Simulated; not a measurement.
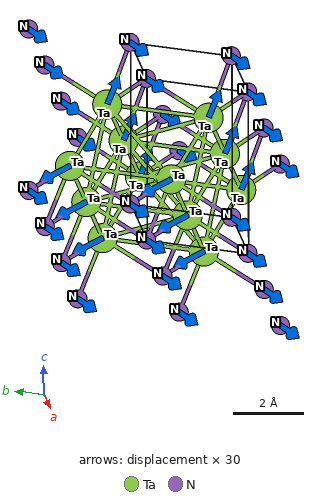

A relaxation of crystalline Ta2N (set up in P1). The starting structure is drawn; blue arrows show the displacements, magnified 30 times.

Style: ball-and-stick. Shown: the cell of the calculation, repeated 3 × 2 × 1 with one cell outlined, from a free direction.

Case: all atoms moved at random, sigma 0.02 Å for each component, cell strained at random, sigma 0.01; relaxed back.

Method: DFT PBE, scalar-relativistic, plane waves, PAW.

Input
```yaml
crystal:
  lattice:
    - [3.0915690586, 0.0101774345, -0.0169547852]
    - [-1.5369706125, 2.7032049656, 0.0142096004]
    - [-0.0266906347, 0.0104197644, 4.9096894267]
  atoms:
    - { symbol: Ta, position: [0.6697428115, 0.3394114503, 0.7405265564] }
    - { symbol: Ta, position: [0.3356813284, 0.6551198016, 0.258456046] }
    - { symbol: "N", position: [-0.0054241399, 0.0054687482, 0.0010173976] }
basis:
  ecutwfc: 420
kpoints:
  mp_grid: { grid: [12, 12, 8] }
hamiltonian:
  xc: pbe
scf:
  occupations: { method: gaussian, width: 0.15 }
output:
  forces: true
  stress: true
  eigenvalues: true
relax:
  adjacent_minimum: "off"
  f_tol: 0.01
  max_steps: 80
```

Command:
```bash
dft run input.yaml --threads 1 --pin off --max-ram 2560MiB --backend cpu --events-out ev --progress --plain --runs-dir out
```

Question: What happened in the run?

Answer: The largest move is that of Ta2, 0.039 Å along [0 2 −1]. By element the largest moves are Ta 0.039 Å, N 0.030 Å. The cell doesn't change. Some distances before and after: Ta1–Ta2 3.140 → 3.077 Å, Ta2–N3 2.230 → 2.173 Å, Ta1–Ta2 (another image) 2.921 → 2.977 Å, Ta1–Ta2 (another image) 2.980 → 3.025 Å. Among the angles between lasting bonds that change: Ta1–N3–Ta2 92.3° → 89.7°, Ta1–N3–Ta2 178.0° → 180.0°, Ta1–N3–Ta2 91.2° → 89.2°. Within 0.06 Å the space group is Cm at the start and C2/m at the end; at a tighter tolerance small leftover displacements or strains of the cell lower it. The energy falls by 8.7 meV per atom in 3 accepted moves (4 points after the start). The largest force component goes from 0.57 to 0.0079 eV/Å. 1 step only repeated the SCF at the same geometry. The run took 3.2 min on 1 thread of Arm Neoverse V2, with other jobs on the host, peak memory 0.74 GiB.
